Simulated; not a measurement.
# CoC$_{4}$N$_{6}$: field-gradient calculation (part 1 of 2)

The run: field-gradient calculation of CoC$_{4}$N$_{6}$ (Pnnm, 22 atoms in the cell). Method and program: DFT, PBE, plane waves, PAW, spin-polarised.

The structure derives from an entry of the Crystallography Open Database. Some settings of this run were made unusual or wrong on purpose.

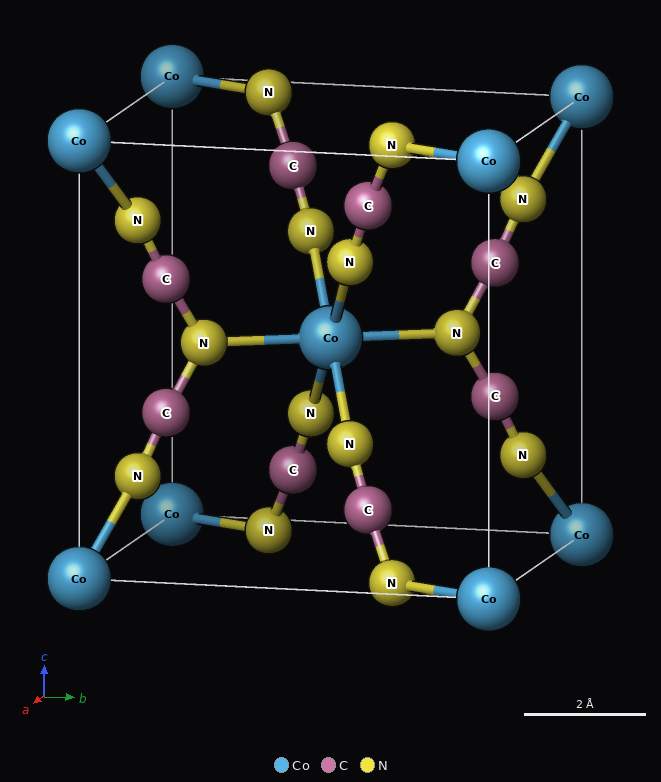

Figure 1. The structure as given in the input (ball-and-stick view of the cell of the calculation, seen slightly off an axis). Near neighbours in the crystal (not all of them lie inside the picture): Co has 6 N at 2.09 to 2.15 Å; C has 2 N at 1.16 to 1.32 Å; N has 1 C at 1.16 Å and 1 Co at 2.09 Å; N has 2 C at 1.32 Å and 1 Co at 2.15 Å.

### Input file
```yaml
crystal:
  lattice:
    - [5.9748, 0.0, 0.0]
    - [0.0, 7.0433, 0.0]
    - [0.0, 0.0, 7.4039]
  atoms:
    - { symbol: Co, position: [0.0, 0.0, 0.0], spin: 3.0 }
    - { symbol: Co, position: [0.5, 0.5, 0.5], spin: 3.0 }
    - { symbol: C, position: [0.2644, 0.8481, 0.6526] }
    - { symbol: C, position: [0.7356, 0.1519, 0.6526] }
    - { symbol: C, position: [0.2356, 0.3481, 0.8474] }
    - { symbol: C, position: [0.7644, 0.6519, 0.8474] }
    - { symbol: C, position: [0.7356, 0.1519, 0.3474] }
    - { symbol: C, position: [0.2644, 0.8481, 0.3474] }
    - { symbol: C, position: [0.7644, 0.6519, 0.1526] }
    - { symbol: C, position: [0.2356, 0.3481, 0.1526] }
    - { symbol: "N", position: [0.2089, 0.9047, 0.7921] }
    - { symbol: "N", position: [0.7911, 0.0953, 0.7921] }
    - { symbol: "N", position: [0.2911, 0.4047, 0.7079] }
    - { symbol: "N", position: [0.7089, 0.5953, 0.7079] }
    - { symbol: "N", position: [0.7911, 0.0953, 0.2079] }
    - { symbol: "N", position: [0.2089, 0.9047, 0.2079] }
    - { symbol: "N", position: [0.7089, 0.5953, 0.2921] }
    - { symbol: "N", position: [0.2911, 0.4047, 0.2921] }
    - { symbol: "N", position: [0.162, 0.2725, 0.0] }
    - { symbol: "N", position: [0.838, 0.7275, 0.0] }
    - { symbol: "N", position: [0.338, 0.7725, 0.5] }
    - { symbol: "N", position: [0.662, 0.2275, 0.5] }
magnetization:
  spin_polarized: true
  initial_magnetization: 7
kpoints:
  mp_grid: { grid: [5, 4, 4] }
scf:
  occupations: { method: fermi_dirac, width: 0.02 }
  max_iter: 50
hamiltonian:
  xc: pbe
  pseudopotentials: { kind: paw }
output:
  forces: true
  stress: true
  populations: true
  efg:
    quadrupole_moments_barn: { Co: 0.42, "N": 0.02044 }
    contact_densities: true
```

Launched with:
```bash
dft run input.yaml --threads 2 --pin off --max-ram 5120MiB --backend cpu --events-out ev --progress --plain --runs-dir out
```

### What the program printed
```
Engine: dft, aarch64-unknown-linux-gnu
Pseudopotentials: kind: paw
Pseudopotential: Co, paw, valence charge 17, recommended cutoff 420 eV (normal), Co.paw
Pseudopotential: C, paw, valence charge 4, recommended cutoff 420 eV (normal), C.paw
Pseudopotential: N, paw, valence charge 5, recommended cutoff 420 eV (normal), N.paw
Functional definition: PBE
  parameter kappa = 0.804
  parameter beta = 0.06672455060314922
  exchange = pbe_x(kappa = kappa, mu = beta*pi^2/3)
  correlation = pbe_c(beta = beta)
Crystal: 22 atoms, lattice volume = 311.573 Å³
Basis set: ecut = 420 eV, 6093 PW (Γ), exchange–correlation on 80×96×100 points (8 copies of the dense FFT grid, shifted against one another)
Bands: 89, of which v1, the nominal top of the filled ones, is band 63 counted from 1 (62 counted from 0)
Symmetry: 8 space group operations
Space group: Pnnm (ITA 58), of the structure as read, at distance tolerance 6.8e-5 Å
Magnetic group: BNS 58.393 (UNI 491), of the structure as read, at distance tolerance 6.8e-5 Å
k-points: 27 of 80
Non-local potential: Co, projectors of the file, l = 0: 3, l = 1: 2, l = 2: 3, l = 3: 1
Non-local potential: C, projectors of the file, l = 0: 2, l = 1: 2, l = 2: 1
Non-local potential: N, projectors of the file, l = 0: 2, l = 1: 2, l = 2: 1
PAW form: soft (Blöchl's): semilocal exchange-correlation on the pseudo side does not see the compensation charge
PAW one-centre angular grid: Co, 590 points (default); XC on 64 Gauss nodes
PAW one-centre angular grid: C, 110 points (default); XC on 64 Gauss nodes
PAW one-centre angular grid: N, 110 points (default); XC on 64 Gauss nodes
Initial density: superposition of atomic densities (chi_scale 0.1, normalization cell, long waves kept (reshape's long-wave potential 0.13 eV rms))
Starting moments: Σ|m| = 7 μB on 22 of 22 sites
Initial wavefunctions: pseudopotential atomic-orbital guess
Functional: x = pbe(κ = 0.804, μ = 0.2195149727645171), c = pbe(β = 0.06672455060314922)
SCF iter   1: F=—  HF=-16713.042127 eV  |F-HF|=—  |Δ(HF+E_count)|=         —  Δρ=1.33e-1 (↑5.89e-2 ↓1.33e-1)  dr2=1.02e2  dr2_m=7.58e0  M=5.997 μB ∫|m|=6.123 μB  β_m=0.30  ethr=3.10e-3  ⟨swp⟩=6.3  Hψ=20973  notcnv=0  defer=18
Mixer restart at iter 1: flushing history
preconditioner: auto → Kerker (q_TF=auto, 2.346 Å⁻¹)  [metal: Δε(μ)=0.007 eV  Ē_g=13.098 eV  σ=0.020 eV  W_gap=0.09  n_scr=72 (ndim 8)  ℏωp=22.1 eV  f_vac=0.118  D(μ)=10.10/eV (n_scr^D=72)]
spin=Collinear: Kerker preconditioning applied to the charge; magnetization (m = ρ↑ − ρ↓) channel mixes plain (no charge-response kernel on spin).
SCF iter   2: F=—  HF=-16777.559967 eV  |F-HF|=—  |Δ(HF+E_count)|=    6.45e1  Δρ=4.14e-2 (↑3.97e-2 ↓4.14e-2)  dr2=2.24e1  dr2_m=5.46e-1  M=5.966 μB ∫|m|=6.114 μB  β_m=0.35  ethr=3.10e-3  ⟨swp⟩=3.2  Hψ=10290  notcnv=0  defer=939
SCF iter   3: F=—  HF=-16829.377414 eV  |F-HF|=—  |Δ(HF+E_count)|=    5.18e1  Δρ=2.71e-2 (↑2.47e-2 ↓2.71e-2)  dr2=1.00e1  dr2_m=8.90e-2  M=6.000 μB ∫|m|=6.203 μB  β_m=0.55  ethr=3.10e-3  ⟨swp⟩=2.0  Hψ=8552  notcnv=0  defer=948
SCF iter   4: F=—  HF=-16857.963988 eV  |F-HF|=—  |Δ(HF+E_count)|=    2.86e1  Δρ=2.48e-2 (↑8.76e-3 ↓2.48e-2)  dr2=2.26e0  dr2_m=3.38e-1  M=6.000 μB ∫|m|=6.308 μB  β_m=0.78  ethr=3.10e-3  ⟨swp⟩=2.6  Hψ=8454  notcnv=0  defer=942
SCF iter   5: F=—  HF=-16858.602912 eV  |F-HF|=—  |Δ(HF+E_count)|=   6.39e-1  Δρ=8.76e-3 (↑3.39e-3 ↓8.76e-3)  dr2=2.85e-1  dr2_m=7.24e-2  M=6.000 μB ∫|m|=6.274 μB  β_m=0.89  ethr=1.79e-3  ⟨swp⟩=2.1  Hψ=9058  notcnv=0  defer=939
SCF iter   6: F=—  HF=-16858.658536 eV  |F-HF|=—  |Δ(HF+E_count)|=   5.56e-2  Δρ=3.69e-3 (↑1.66e-3 ↓3.69e-3)  dr2=6.23e-2  dr2_m=5.08e-3  M=6.000 μB ∫|m|=6.222 μB  β_m=0.94  ethr=2.27e-4  ⟨swp⟩=2.5  Hψ=8577  notcnv=0  defer=940
SCF iter   7: F=—  HF=-16858.699309 eV  |F-HF|=—  |Δ(HF+E_count)|=   4.08e-2  Δρ=2.49e-3 (↑9.14e-4 ↓2.49e-3)  dr2=3.47e-2  dr2_m=2.30e-3  M=6.000 μB ∫|m|=6.218 μB  β_m=0.97  ethr=4.94e-5  ⟨swp⟩=2.4  Hψ=6301  notcnv=0  defer=940
SCF iter   8: F=—  HF=-16858.706969 eV  |F-HF|=—  |Δ(HF+E_count)|=   7.66e-3  Δρ=1.29e-3 (↑4.61e-4 ↓1.29e-3)  dr2=5.35e-3  dr2_m=1.70e-3  M=6.000 μB ∫|m|=6.215 μB  β_m=0.99  ethr=2.75e-5  ⟨swp⟩=2.7  Hψ=7927  notcnv=0  defer=940
SCF iter   9: F=—  HF=-16858.708776 eV  |F-HF|=—  |Δ(HF+E_count)|=   1.81e-3  Δρ=4.64e-4 (↑1.67e-4 ↓4.64e-4)  dr2=5.82e-4  dr2_m=1.90e-4  M=6.000 μB ∫|m|=6.217 μB  β_m=0.99  ethr=4.25e-6  ⟨swp⟩=2.0  Hψ=7582  notcnv=0  defer=940
SCF iter  10: F=—  HF=-16858.709175 eV  |F-HF|=—  |Δ(HF+E_count)|=   3.99e-4  Δρ=1.90e-4 (↑8.91e-5 ↓1.90e-4)  dr2=1.18e-4  dr2_m=1.77e-5  M=6.000 μB ∫|m|=6.218 μB  β_m=1.00  ethr=4.62e-7  ⟨swp⟩=2.0  Hψ=7877  notcnv=0  defer=940
SCF iter  11: F=—  HF=-16858.709254 eV  |F-HF|=—  |Δ(HF+E_count)|=   7.92e-5  Δρ=1.70e-4 (↑7.79e-5 ↓1.70e-4)  dr2=9.20e-5  dr2_m=1.23e-5  M=6.000 μB ∫|m|=6.218 μB  β_m=1.00  ethr=9.37e-8  ⟨swp⟩=2.0  Hψ=8328  notcnv=0  defer=940
SCF iter  12: F=—  HF=-16858.709549 eV  |F-HF|=—  |Δ(HF+E_count)|=   2.95e-4  Δρ=9.26e-5 (↑1.93e-5 ↓9.26e-5)  dr2=1.31e-5  dr2_m=6.09e-6  M=6.000 μB ∫|m|=6.218 μB  β_m=1.00  ethr=7.30e-8  ⟨swp⟩=2.0  Hψ=8446  notcnv=0  defer=940
SCF iter  13: F=—  HF=-16858.709580 eV  |F-HF|=—  |Δ(HF+E_count)|=   3.04e-5  Δρ=5.11e-5 (↑2.26e-5 ↓5.11e-5)  dr2=5.35e-6  dr2_m=1.74e-6  M=6.000 μB ∫|m|=6.218 μB  β_m=1.00  ethr=1.04e-8  ⟨swp⟩=2.0  Hψ=8294  notcnv=0  defer=940
SCF iter  14: F=—  HF=-16858.709591 eV  |F-HF|=—  |Δ(HF+E_count)|=   1.10e-5  Δρ=1.90e-5 (↑1.08e-5 ↓1.90e-5)  dr2=3.05e-6  dr2_m=1.53e-7  M=6.000 μB ∫|m|=6.218 μB  β_m=1.00  ethr=4.24e-9  ⟨swp⟩=2.0  Hψ=8238  notcnv=0  defer=940
SCF iter  15: F=—  HF=-16858.709592 eV  |F-HF|=—  |Δ(HF+E_count)|=   1.38e-6  Δρ=1.54e-5 (↑8.80e-6 ↓1.54e-5)  dr2=1.71e-6  dr2_m=5.87e-8  M=6.000 μB ∫|m|=6.218 μB  β_m=1.00  ethr=2.42e-9  ⟨swp⟩=2.0  Hψ=8236  notcnv=0  defer=940
SCF iter  16: F=—  HF=-16858.709592 eV  |F-HF|=—  |Δ(HF+E_count)|=   2.65e-7  Δρ=3.18e-6 (↑2.32e-6 ↓3.18e-6)  dr2=2.09e-7  dr2_m=3.88e-9  M=6.000 μB ∫|m|=6.218 μB  β_m=1.00  ethr=1.35e-9  ⟨swp⟩=2.5  Hψ=8226  notcnv=0  defer=940
SCF iter  17: F=-16858.709592 eV  HF=-16858.709592 eV  |F-HF|=3.06e-9  |Δ(HF+E_count)|=   4.29e-8  Δρ=1.32e-6 (↑1.06e-6 ↓1.32e-6)  dr2=3.01e-8  dr2_m=3.55e-10  M=6.000 μB ∫|m|=6.218 μB  ethr=7.94e-11  ⟨swp⟩=12.9  Hψ=28936  notcnv=0
SCF 1 converged in 17 iterations: F = -16858.709592 eV  dr2 = 3.01e-8
  greatest PAW one-centre occupation: 1.003 electrons in one spin orbital (limit 2), on the Co atom at site 1 (counted from 0), in its partial waves of l = 1
```

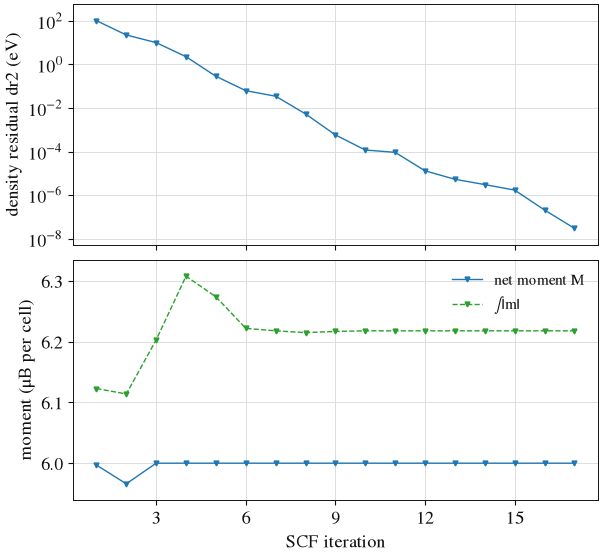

Figure 2. Convergence of the self-consistent field: density residual dr2 and magnetic moment against the SCF iteration. The residual falls at every step. The net moment stays at 6.0 μB per cell.

```
SCF converged after 17 iterations
Magnetization: 6.0000 μB (66.0000 up, 60.0000 down)
Absolute magnetization: 6.2194 μB (∫|ρ↑−ρ↓|, with the PAW one-centre terms)
Spin contamination: 0.0259 ħ² per cell (⟨S²⟩ above its minimum at these occupations)
Per-site moments (μB) at R_I (Å): [(2.4731639956966656, 0.8630760283715027), (2.4731639956966656, 0.8630760283715027), (0.0006120264850318664, 0.4767273697659259), (0.0006120264850318902, 0.476727369765926), (0.0006120264850318864, 0.476727369765926), (0.0006120264850318476, 0.4767273697659259), (0.0006120264850318419, 0.4767273697659258), (0.0006120264850318733, 0.4767273697659257), (0.0006120264850318371, 0.4767273697659258), (0.0006120264850318672, 0.4767273697659259), (0.031894092736156225, 0.4767273697659259), (0.03189409273615629, 0.476727369765926), (0.031894092736156295, 0.476727369765926), (0.03189409273615624, 0.4767273697659259), (0.031894092736156225, 0.4767273697659258), (0.031894092736156246, 0.4767273697659257), (0.03189409273615623, 0.4767273697659258), (0.03189409273615626, 0.4767273697659259), (0.037199600551584236, 0.5462209307141435), (0.037199600551584146, 0.5462209307141435), (0.037199600551584326, 0.5462209307141435), (0.037199600551584444, 0.5462209307141435)]
Free energy (F): -16858.709592 eV
Harris-Foulkes:  -16858.709592 eV  (|F-HF|=3.06e-9)
Internal energy: -16858.709582 eV  (E = F + TS)
E sigma→0 (E₀):  -16858.709587 eV
Entropy (-TS):   -0.000010 eV (-0.000 meV/atom)
Fermi energy:    2.810421 eV
--- Per-component energies (eV) ---
  E_band       = -1598.935844
  E_kinetic    = 3150.047344
  E_local      = -16136.938119  (includes V_loc(G=0)·N_el)
  E_nonlocal   = 1710.208403
  E_hartree    = 6349.585021
  E_xc         = -1389.294621
  E_vxc        = -1755.146249  (∫ρ·V_xc dr)
  E_paw        = -5359.972877  (= ΣΔE_a)
  E_vpaw       = -1266.275778  (= ΣTr[D̂ρ^β])
  E_aug_tail   = 0.001406  (compensation charges beyond the density's cutoff)
  E_ewald      = -5182.346139
  E_smearing   = -0.000010  (= −TS)
  E_closure    = -0.000000  (closes the sum)
  Σ components = -16858.709592   (vs F -16858.709592, Δ=0.00e0)
--- Forces (eV/Å), atoms counted from 1 ---
  atom   1  Co     0.00000000    -0.00000000     0.00000000
  atom   2  Co     0.00000000     0.00000000     0.00000000
  atom   3  C      0.61027139    -0.73866811    -1.63876448
  atom   4  C     -0.61027139     0.73866811    -1.63876448
  atom   5  C     -0.61027139    -0.73866811     1.63876448
  atom   6  C      0.61027139     0.73866811     1.63876448
  atom   7  C     -0.61027139     0.73866811     1.63876448
  atom   8  C      0.61027139    -0.73866811     1.63876448
  atom   9  C      0.61027139     0.73866811    -1.63876448
  atom  10  C     -0.61027139    -0.73866811    -1.63876448
  atom  11  N     -0.59657853     0.59767384     1.51631790
  atom  12  N      0.59657853    -0.59767384     1.51631790
  atom  13  N      0.59657853     0.59767384    -1.51631790
  atom  14  N     -0.59657853    -0.59767384    -1.51631790
  atom  15  N      0.59657853    -0.59767384    -1.51631790
  atom  16  N     -0.59657853     0.59767384    -1.51631790
  atom  17  N     -0.59657853    -0.59767384     1.51631790
  atom  18  N      0.59657853     0.59767384     1.51631790
  atom  19  N      0.37214353     0.39073903     0.00000000
  atom  20  N     -0.37214353    -0.39073903     0.00000000
  atom  21  N     -0.37214353     0.39073903     0.00000000
  atom  22  N      0.37214353    -0.39073903     0.00000000
  max |Σ_I F_I| component: 3.33e-16 eV/Å
--- Stress (GPa, compression-positive) ---
        0.650087       0.000000       0.000000
        0.000000       1.219505       0.000000
        0.000000       0.000000       4.215358
  P = ⅓ Tr σ = 2.0283 GPa (20.283 kbar)
```

Timing: of two timed runs behind this (inputs of 22 atoms), the shorter needed 2.1 min of wall time and the longer 2.2 min, on 2 threads of Arm Neoverse V2. The hosts were shared with other jobs. The program was a development build.
